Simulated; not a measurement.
Pb

Input file:

```
crystal:
  lattice:
    - [0.0, 3.4159188228, 3.4159188228]
    - [3.4159188228, 0.0, 3.4159188228]
    - [3.4159188228, 3.4159188228, 0.0]
  atoms:
    - { symbol: Pb, position: [0.25, 0.25, 0.25] }
    - { symbol: Pb, position: [0.0, 0.0, 0.0] }
hamiltonian:
  xc: pbesol
  pseudopotentials: { kind: paw }
kpoints:
  mp_grid: { grid: [7, 7, 7] }
scf:
  occupations: { method: fermi_dirac, width: 0.05 }
output:
  forces: true
  stress: true
  eigenvalues: true
  write_density: true
  write_potential: true
  elf: true
  volumetric_format: npy
```

Run with:

```sh
dft run input.yaml --threads 2 --pin off --max-ram 5632MiB --backend cpu --events-out ev --progress --plain --runs-dir out
```

Below, planes, directions and counts refer to the conventional cell (a = 6.83 Å, b = 6.83 Å, c = 6.83 Å, α = 90.00°, β = 90.00°, γ = 90.00°).

Space group Fd-3m; a cell that goes back to a database of computed crystals (as listed there, or changed since), not necessarily the ambient phase.

Method: Kohn-Sham DFT of a periodic cell, PBEsol, built-in PAW.

What will maps of the valence pseudo-density and electron localisation function show?

Answer. Pb–Pb (2.96 Å): ρ is about 0.3 e/Å³ halfway; the ELF is about 0.45 at the midpoint.

Does the calculation make it a metal, or give it a gap?

Answer. It is metallic or semimetallic at this level of theory: no gap opens.

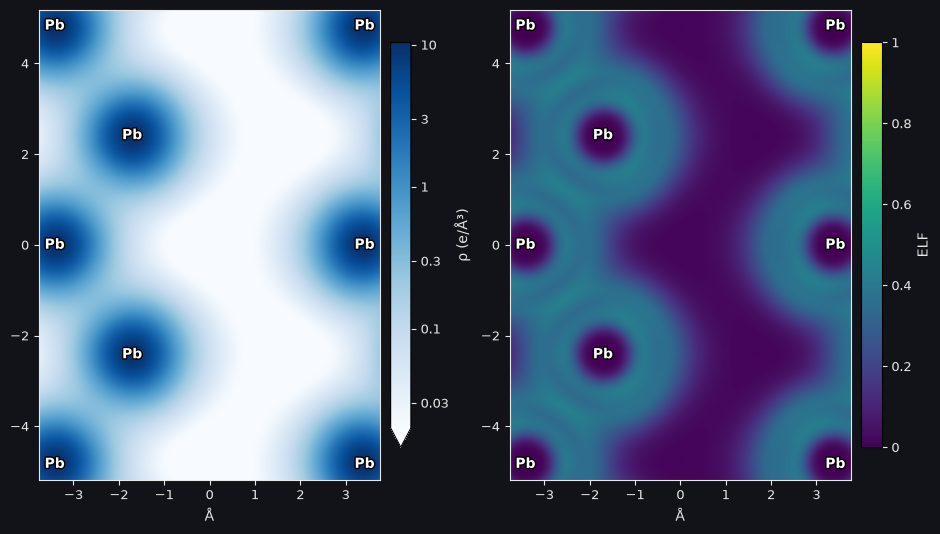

Computed valence pseudo-density and electron localisation function on the (101) plane of the conventional cell, in this order. 

The density is the valence pseudo-density of a PAW calculation; it isn't the true density close to the nuclei.

Timing: the PBEsol single point behind this (2 atoms in its input) took 2.8 s of wall time on 2 threads of Intel Xeon at 2.5 GHz (Skylake/Cascade Lake), with a peak memory of 0.37 GiB. The host was shared, so the time is rough. The program was a development build.
